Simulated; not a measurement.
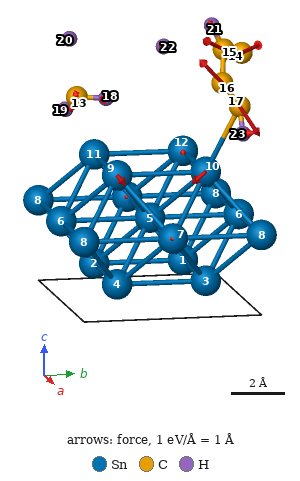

Starting geometry of a slab of composition Sn12H6C5 (cut from the I4/mmm phase) with the computed forces as red arrows. The picture is a ball-and-stick view of the cell of the calculation, outlined in the plane, without the vacuum, seen slightly off an axis.

Case: 1 cyclopentadiene a cell, tilted, over a hollow Sn-Sn-Sn site. The slab is the (1 1 0) face of Sn with cyclopentadiene on it. 4 atoms are held fixed.

Level of theory: DFT PBE+D3(BJ), scalar-relativistic, plane waves, PAW.

Input
```yaml
crystal:
  lattice:
    - [6.8363002956, 0.0, 0.0]
    - [0.6307727704, 6.8071379774, 0.0]
    - [0.0, 0.0, 26.6412862631]
  atoms:
    - { symbol: Sn, position: [0.25, 0.75, 0.3002858015] }
    - { symbol: Sn, position: [0.25, 0.25, 0.3002858015] }
    - { symbol: Sn, position: [0.75, 0.75, 0.3002858015] }
    - { symbol: Sn, position: [0.75, 0.25, 0.3002858015] }
    - { symbol: Sn, position: [0.5, 0.5, 0.3804677772] }
    - { symbol: Sn, position: [0.5, 0.0, 0.3804677772] }
    - { symbol: Sn, position: [0.0, 0.5, 0.3804677772] }
    - { symbol: Sn, position: [0.0, 0.0, 0.3804677772] }
    - { symbol: Sn, position: [0.75, 0.25, 0.4606022978] }
    - { symbol: Sn, position: [0.75, 0.75, 0.4606022978] }
    - { symbol: Sn, position: [0.25, 0.25, 0.4606022978] }
    - { symbol: Sn, position: [0.25, 0.75, 0.4606022978] }
    - { symbol: C, position: [0.6557682454, 1.0473832557, 0.5723236303] }
    - { symbol: C, position: [0.6172435635, 0.9870532077, 0.6250050206] }
    - { symbol: C, position: [0.7535894377, 0.849665873, 0.64000805] }
    - { symbol: C, position: [0.8926496475, 0.8068216053, 0.5994732204] }
    - { symbol: C, position: [0.8385212571, 0.9188677953, 0.560507384] }
    - { symbol: H, position: [0.6828773742, 1.2048993995, 0.5705894798] }
    - { symbol: H, position: [0.5336926925, 1.0142514768, 0.5471446659] }
    - { symbol: H, position: [0.4953814623, 1.046481138, 0.6479618702] }
    - { symbol: H, position: [0.7593189961, 0.7811688479, 0.6766466713] }
    - { symbol: H, position: [1.0202150685, 0.7007620309, 0.6005992921] }
    - { symbol: H, position: [0.9166666667, 0.9166666667, 0.5251637452] }
basis:
  ecutwfc: 420
kpoints:
  mp_grid: { grid: [3, 3, 1] }
hamiltonian:
  xc: pbe
  dispersion: d3bj
scf:
  occupations: { method: gaussian, width: 0.1 }
output:
  forces: true
  eigenvalues: true
  write_density: true
  write_potential: true
  elf: true
  volumetric_format: npy
relax:
  adjacent_minimum: "off"
  f_tol: 0.04
  max_steps: 100
  constraints: [{ sites: [0, 1, 2, 3] }]
efield:
  axis: 3
  dipole_correction: true
  ramp_width: 0.04
```

Command:
```bash
dft run input.yaml --threads 4 --pin off --max-ram 10240MiB --backend cpu --events-out ev --progress --plain --runs-dir out
```

Is this structure relaxed? If not, where do the atoms go?

It isn't relaxed: the largest force vector, on C14, is 1.71 eV/Å. The final displacements have little in common with the starting forces (cosine between the two patterns −0.01). The energy falls by 0.924 eV per cell of the calculation in 34 accepted moves (37 points after the start). The largest force component left free by the constraints goes from 1.3 to 0.018 eV/Å. The line search rejected the trial steps at points 8, 15, 23 of the run, counted from 0. The largest move is that of H21, 3.06 Å at 52° to the normal (−c side). By element the largest moves are H 3.06 Å, C 2.00 Å, Sn 1.80 Å. The cell stays as it was. Among the contacts that change: Sn5–Sn12 3.140 → 4.611 Å, Sn1–Sn8 3.141 → 4.600 Å, Sn5–Sn11 3.307 → 4.710 Å, Sn2–Sn8 3.308 → 4.679 Å. Bond angles that change, for instance: Sn4–Sn8–Sn12 180.0° → 140.5°, Sn5–Sn9–Sn11 60.4° → 98.2°, Sn4–Sn8–Sn10 116.0° → 153.1°.

Limits of the set-up: the periodic images lie only 6.8 Å apart, so the values are limited by the cell's size.

The PBE+D3(BJ) relaxation behind this (23 atoms in its input) took 7.3 min of wall time on 4 threads of AMD EPYC 9R45 (Zen 5), with a peak memory of 3.1 GiB. The host was shared, and the program was a development build.
